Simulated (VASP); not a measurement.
# Density-of-states run, with input and output: Sb₂Au

Sb₂Au (3 atoms in the cell), computed with Kohn-Sham DFT of a periodic cell, BLYP, VASP PAW PBE potentials, minimal, no spin polarisation (VASP 6.6.1).

The structure derives from an entry of the Crystallography Open Database. The geometry was changed: volume scaled by 0.8.

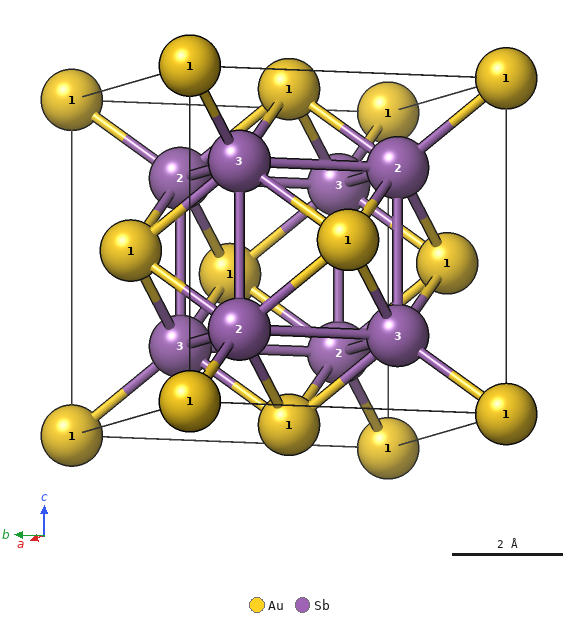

**Figure 1.** The structure (ball-and-stick view of the cell 4 times as large as that of the calculation, set on its symmetry axes, seen at an oblique angle; atoms are numbered from 1 in the order of the input). Near neighbours in the crystal (not all of them lie inside the picture): Au has 8 Sb at 2.68 Å; Sb has 4 Au at 2.68 Å and 6 Sb at 3.09 Å.

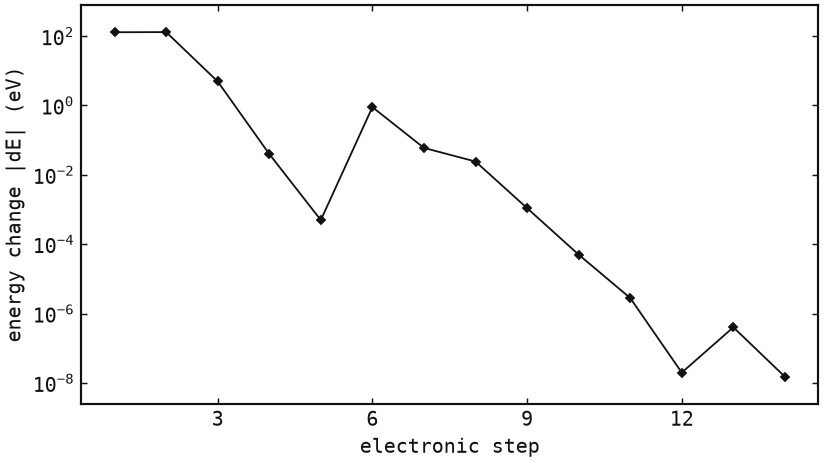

**Figure 2.** Convergence of the self-consistent field: energy change |dE| against the electronic step. It takes 14 electronic steps. The density is held fixed in the first few steps, and dE rises again when its update begins.

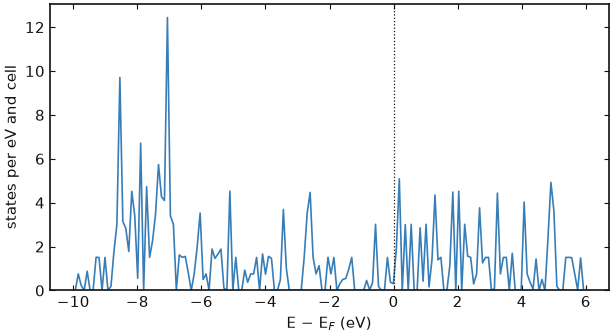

**Figure 3.** Density of states from the levels on the mesh of the run, whose fine structure reflects that mesh, with energies from the Fermi level of the run. At the top of the window the curve may fall because the computed bands end.

The input and output of the run follow.

INCAR
```
AGGAC = 1.000000
AGGAX = 1.000000
ALDAC = 0.000000
ENCUT = 600.000000
SIGMA = 0.010000
ALDAX = 1.000000
EDIFF = 1.00e-07
ALGO = Normal
GGA = B5
PREC = Accurate
ISIF = 2
ISMEAR = 0
LMAXMIX = 4
LORBIT = 11
NBANDS = 18
NELM = 60
LASPH = .TRUE.
LCHARG = .FALSE.
LWAVE = .FALSE.
LREAL = .FALSE.
```

KPOINTS
```
KPOINTS created by Atomic Simulation Environment
0
Gamma
7 7 7
0 0 0
```

POSCAR
```
Au Sb
 1.0000000000000000
     0.0000000000000000    3.0894415277000000    3.0894415277000000
     3.0894415277000000    0.0000000000000000    3.0894415277000000
     3.0894415277000000    3.0894415277000000    0.0000000000000000
 Au  Sb 
   1   2
Cartesian
  0.0000000000000000  0.0000000000000000  0.0000000000000000
  4.6341622915500000  4.6341622915500000  4.6341622915500000
  1.5447207638500000  1.5447207638500000  1.5447207638500000
```

Run as:
```bash
python run.py
```

OSZICAR
```
N       E                     dE             d eps       ncg     rms          rms(c)
DAV:   1     0.129570111145E+03    0.12957E+03   -0.91945E+03   720   0.111E+03
DAV:   2    -0.135197558882E+01   -0.13092E+03   -0.12689E+03   846   0.219E+02
DAV:   3    -0.627732777001E+01   -0.49254E+01   -0.48816E+01   906   0.439E+01
DAV:   4    -0.631722967846E+01   -0.39902E-01   -0.39878E-01   788   0.437E+00
DAV:   5    -0.631772509905E+01   -0.49542E-03   -0.49540E-03   820   0.533E-01    0.148E+01
DAV:   6    -0.542071707514E+01    0.89701E+00   -0.40816E+00   754   0.194E+01    0.113E+01
DAV:   7    -0.536096079905E+01    0.59756E-01   -0.30468E-01   762   0.482E+00    0.596E+00
DAV:   8    -0.533676517049E+01    0.24196E-01   -0.22544E-02   814   0.891E-01    0.647E-01
DAV:   9    -0.533566798644E+01    0.10972E-02   -0.44120E-03   790   0.712E-01    0.190E-01
DAV:  10    -0.533571796943E+01   -0.49983E-04   -0.25855E-04   774   0.137E-01    0.629E-02
DAV:  11    -0.533571516932E+01    0.28001E-05   -0.35966E-05   796   0.325E-02    0.195E-02
DAV:  12    -0.533571518912E+01   -0.19796E-07   -0.20662E-06   818   0.114E-02    0.348E-03
DAV:  13    -0.533571559050E+01   -0.40139E-06   -0.25053E-07   696   0.339E-03    0.256E-03
DAV:  14    -0.533571557548E+01    0.15020E-07   -0.31595E-08   524   0.131E-03
   1 F= -.53357156E+01 E0= -.53353920E+01  d E =-.647138E-03
```

Results in brief

- outcome: converged
- space group (tolerance 0.01 Å): Fm-3m (225)
- electrons treated: 21
- free energy: −5.3357 eV
- Fermi energy of the self-consistent step: 13.335 eV
- gap on the k-point mesh: none (metallic)
- pressure: 60.86 GPa
- largest force (length of the vector): under 0.001 eV/Å
- hardware: 1 thread of Intel Xeon @ 2.50GHz (Skylake/Cascade Lake), 64 GiB of memory available, shared host
- wall time: 42 s
- peak memory: 0.21 GiB

Remarks

Settings noted for this run: ENCUT set to 600. Spin–orbit coupling is left out, which matters for Au. The cell is under a pressure of 61 GPa at this level, so it is not at its volume of zero pressure.
